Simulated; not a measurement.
System: ZrPbO₃, space group Pm-3m (No. 221).

Starting cell:
```xyz
5
Lattice="4.2089 0.0000 0.0000 0.0000 4.2089 0.0000 0.0000 0.0000 4.2089" Properties=species:S:1:pos:R:3 pbc="T T T"
Zr    0.0000    0.0000    0.0000
Pb    2.1045    2.1045    2.1045
O     2.1045    0.0000    0.0000
O     0.0000    0.0000    2.1045
O     0.0000    2.1045    0.0000
```

Computed with an electronic-structure code: biaxial strain in the xy plane and strain along z of a crystal, fractional coordinates fixed, by plane-wave density functional theory with PAW datasets, free energies less that of the undisturbed cell. Level: r2SCAN, no spin polarisation.

```tsv
setting	value
wave cutoff	500 eV
k mesh	6×6×6
occupations	Gaussian
smearing width	0.05 eV
k shift	(0, 0, 0) (mesh steps)
start	as given
```

What does the calculation give for the map of the energy change over strain zz and strain xx = yy? The grid: strain zz −0.08, −0.04, 0, 0.04, 0.08 ; strain xx = yy −0.08, −0.04, 0, 0.04, 0.08.

At the origin the energy is lower than all eight neighbouring grid points, so a minimum lies at or close to the given structure. The energy change is least, 0 meV/atom, at strain zz of 0 and strain xx = yy of 0, and largest, 432 meV/atom, at strain zz of 0.08 and strain xx = yy of 0.08. Near the origin the softest direction lies along strain zz, turned by about 19° so that strain xx = yy takes the opposite sign; the curvature across the valley is 3.6 times that along it.

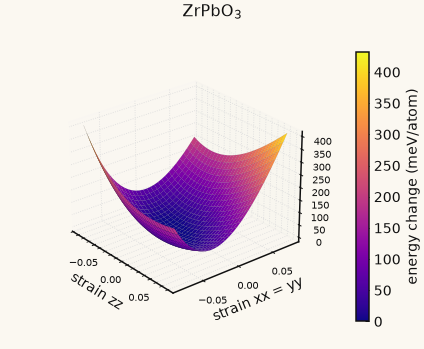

Caveats: reference crystal is not relaxed.

Cost: 25 of the runs behind this (r2SCAN single point; inputs of 5 atoms) took 4.4 to 12 s of wall time each (median 8.4 s), on one thread of Arm Neoverse V2 or virtual AMD Turin (Zen 5). Launch command: `dft run input.yaml --threads 1 --pin off --max-ram 2560MiB --backend cpu --events-out ev --progress --plain --runs-dir out`. The hosts were shared with other jobs. The program was a development build.
